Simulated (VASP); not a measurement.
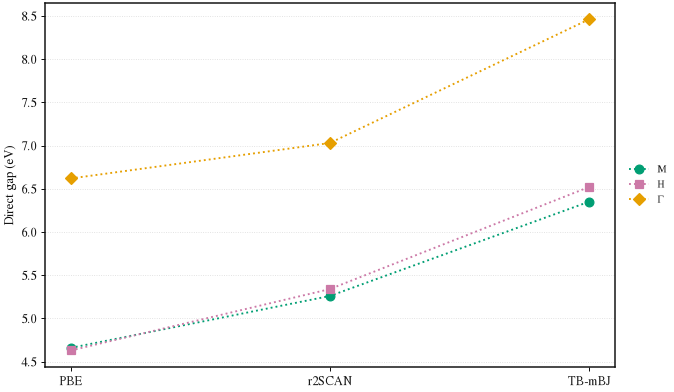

Direct gap at each named k point, by several methods on one cell of layered hexagonal BN, space group P6_3/mmc (No. 194), 4 atoms in the cell; a = 2.507 Å, c = 6.574 Å (hexagonal axes). All runs are without spin-orbit coupling and carry no moments. The smallest gap is indirect or lies off these points.

| method | program | M (eV) | H (eV) | Γ (eV) |
| --- | --- | --- | --- | --- |
| PBE | VASP | 4.66 | 4.63 | 6.62 |
| r2SCAN | VASP | 5.26 | 5.34 | 7.03 |
| TB-mBJ | VASP | 6.35 | 6.52 | 8.46 |

Q: One method is left out: G0W0@PBE. Predict its row. It was run as: PBE, VASP PAW PBE potentials, release 64 (B_GW, N_GW), 6×6×2 k mesh, 500 eV cutoff, Gaussian smearing of 0.01 eV (VASP 6.6.1), G0W0 with GW iterations 1, cutoff of the response function 150 eV, frequency points 48 and empty bands 134.

A: It starts from PBE, whose row gives 4.66 eV at M. G0W0@PBE gives 6.22 eV at M, 6.28 eV at H and 7.99 eV at Γ, which is +1.56 eV from PBE at M.

Q: Does G0W0@PBE open these direct gaps by one amount over PBE?

A: The shifts are +1.56 eV at M, +1.65 eV at H and +1.37 eV at Γ, and at points that aren't plotted +1.72 eV (K), +1.72 eV (A) and +1.72 eV (L): over the named points that both runs hold, a spread of 0.35 eV on a mean of 1.62 eV, so one shift describes them only roughly.

Q: How do the methods rank at M?

A: From low to high: PBE 4.66, r2SCAN 5.26, G0W0@PBE 6.22, TB-mBJ 6.35 eV. Too close to rank are G0W0@PBE against TB-mBJ (different potentials, meshes and cutoffs).

Settings. PBE: PBE with D3(BJ) dispersion, VASP PAW PBE potentials, release 64 (B, N), 12×12×4 k mesh, 600 eV cutoff, Gaussian smearing of 0.03 eV (VASP 6.6.1). r2SCAN: VASP PAW PBE potentials, release 64 (B, N), 12×12×4 k mesh, 520 eV cutoff, Gaussian smearing of 0.03 eV (VASP 6.6.1). TB-mBJ: VASP PAW PBE potentials, release 64 (B, N), 12×12×4 k mesh, 520 eV cutoff, Gaussian smearing of 0.03 eV (VASP 6.6.1).

These are four of the 8 methods that were run on this cell. LDA, GGA and most meta-GGA functionals understate gaps. r2SCAN and TB-mBJ: the PAW data sets were made with another functional. G0W0@PBE: the k mesh is coarse, so the values aren't converged. G0W0@PBE: bands, screening cutoff and mesh are small and nothing is extrapolated, so the quasiparticle values aren't converged. TB-mBJ: this is a model potential built to give gaps, with no total energy. Over all k points computed the smallest gap is 4.25 eV in PBE (mesh alone), 4.81 eV in r2SCAN, 5.78 eV in G0W0@PBE (mesh alone) and 5.97 eV in TB-mBJ. The GW values are at finite bands, cutoffs and mesh, short of the basis limit.

Cost: 4 timed runs behind this (inputs of 4 atoms) took 12 s to 2.5 min of wall time each, on 2 to 4 MPI ranks of AMD EPYC 9R45 (Zen 5) or Intel Xeon 6975P-C (Granite Rapids). Among them: PBE+D3(BJ) cell relaxation, 12 s on 4 MPI ranks; TB-mBJ band structure, 81 s on 2 MPI ranks; r2SCAN band structure, 2.5 min on 2 MPI ranks. Launch command of the longest: `mpirun -np 2 vasp_std > vasp.out`. This isn't a like-for-like benchmark. The hosts were shared with other jobs.
